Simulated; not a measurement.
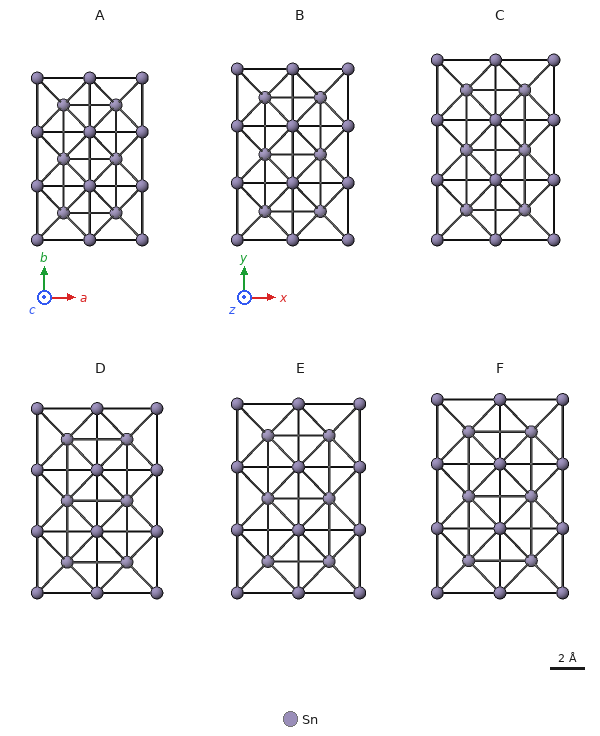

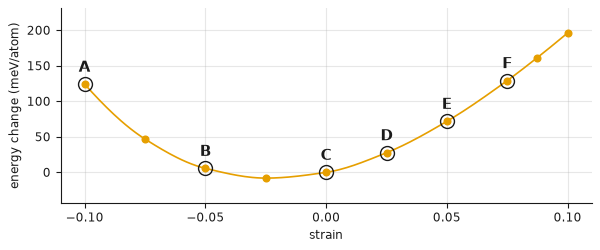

A scan of a crystal of Sn (Immm): the cell is strained equally along x and y, with the atoms kept at their fractional coordinates. x, y and z are the Cartesian axes of the input. The lettered frames are marked on the plot. Style: ball-and-stick. Shown: the conventional cell (2 times the calculation's cell), repeated 2 × 3 × 1 with one cell outlined, along the c axis. Lengths and directions refer to the drawn axes.

These are results of an electronic-structure code, DFT r2SCAN, scalar-relativistic, plane waves, PAW, not measurements. Set-up: plane-wave cutoff 500 eV; k-point mesh 20 × 20 × 20; occupations gaussian; smearing width 0.15 eV; no spin polarisation. Energies (free energies at the smearing named) are counted from the cell as listed in its source, which wasn't relaxed.

Read off the main features of the energy profile.

Answer. The lowest computed point lies at the strain −0.025 (−8.1 meV/atom). The end points stand at 124.1 meV/atom (−0.10) and 196.2 meV/atom (0.10). The unrelaxed reference is under a pressure of −2.2 GPa, which tilts the curve. The distortion keeps the space group Immm. At the strain −0.10 the cell of the drawing goes a 3.453 → 3.108 Å, b 3.551 → 3.196 Å.

The computed points:

```tsv
strain	energy change (meV/atom)
−0.1000	124.1
−0.0750	46.8
−0.0500	5.6
−0.0250	−8.1
0.0000	0.0
0.0250	27.6
0.0500	71.8
0.0750	129.1
0.0875	161.6
0.1000	196.2
```

Run times: 10 of the runs behind this (r2SCAN single point) took 25 to 82 s of wall time each (median 35 s), on one thread of Intel Xeon at 2.5 GHz (Skylake/Cascade Lake) or Intel Xeon at 2.7 GHz. Launch command: `dft run input.yaml --threads 1 --pin off --max-ram 2560MiB --backend cpu --events-out ev --progress --plain --runs-dir out`. The hosts were shared, and the program was a development build.
